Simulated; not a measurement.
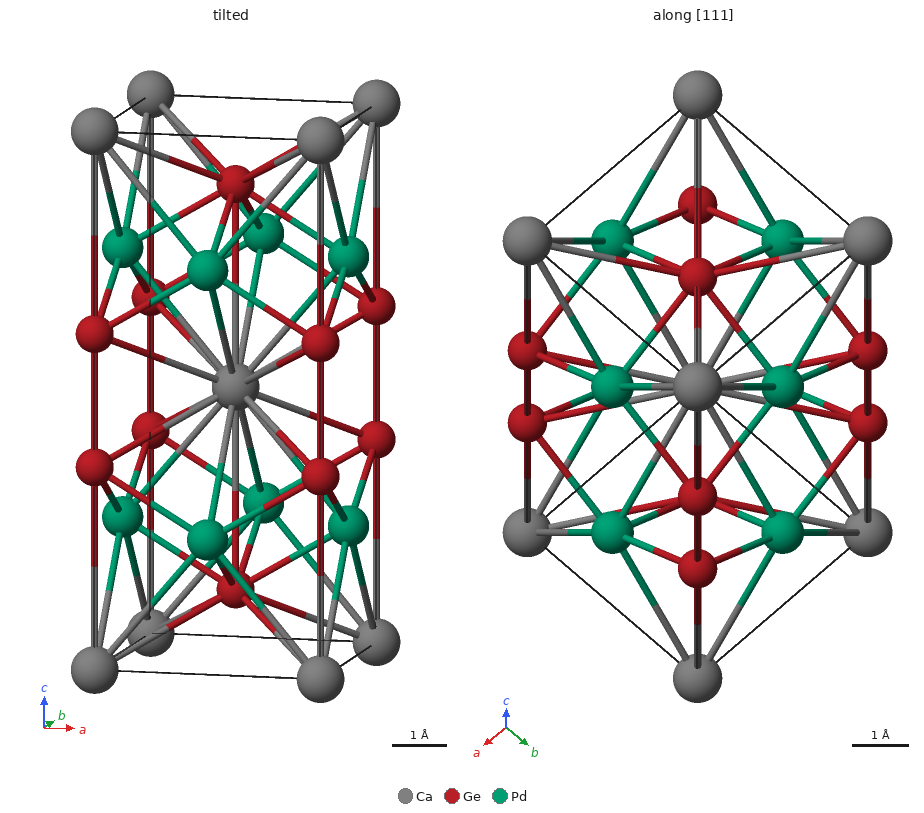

We look at a ball-and-stick model of the crystal slightly off an axis and along [111]. The frame is the conventional unit cell; atoms at its boundary are shown with their periodic copies. Cell: a = 4.309 Å, b = 4.309 Å, c = 10.112 Å, α = 90.00°, β = 90.00°, γ = 90.00°.

What can be read from this drawing?

The formula is CaGe$_{2}$Pd$_{2}$. The structure has I4/mmm (No. 139) symmetry and a body-centred tetragonal lattice. Type of structure: ThCr₂Si₂ type. The cell has 10 atoms, namely 2 Ca, 4 Ge, 4 Pd.

The structure comes from a structure listed in the Materials Project. Earlier steps of the study may have refined or changed the cell and positions. An electronic-structure calculation with the program was run on it.

At this level of theory the cell isn't at rest (compressed, at 5 GPa), so its distances can differ from those at equilibrium, the more so the softer the solid.

Run time: the RPBE single point behind this (5 atoms in its input) took 14 s on one thread (processor not recorded). The command was `dft run input.yaml --threads 1 --pin off --max-ram 1331MiB --backend cpu --events-out ev --progress --plain --runs-dir out`. The program was a development build.
